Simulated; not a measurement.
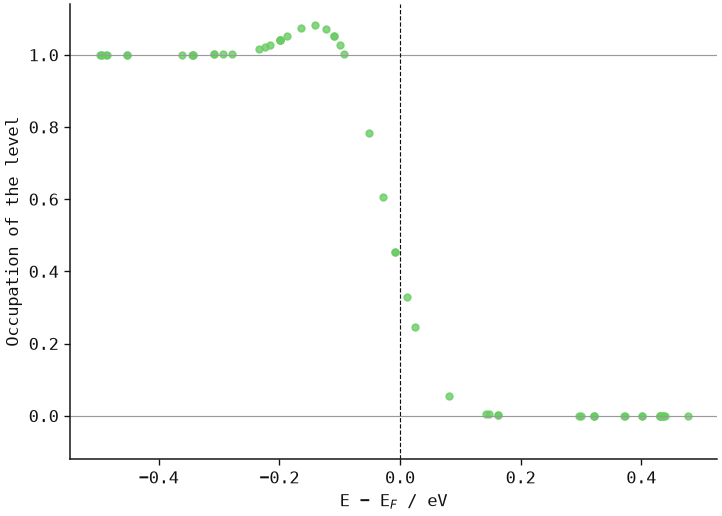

Occupations of the one-electron levels of the k mesh against their energy, from a run on CrSe2, space group P-3m1, 6 atoms in the cell, with the program.

Name the smearing function and its width.

cold (Marzari-Vanderbilt) smearing with a width of 0.1 eV. The occupations overshoot 1 below the Fermi level (up to 1.08) but never turn negative, and they are not symmetric about it.

Run time: the run behind this (6 atoms in its input) took 72 s (wall time) on one thread of Intel Xeon at 2.5 GHz (Skylake/Cascade Lake). The host was shared, and the program was a development build.
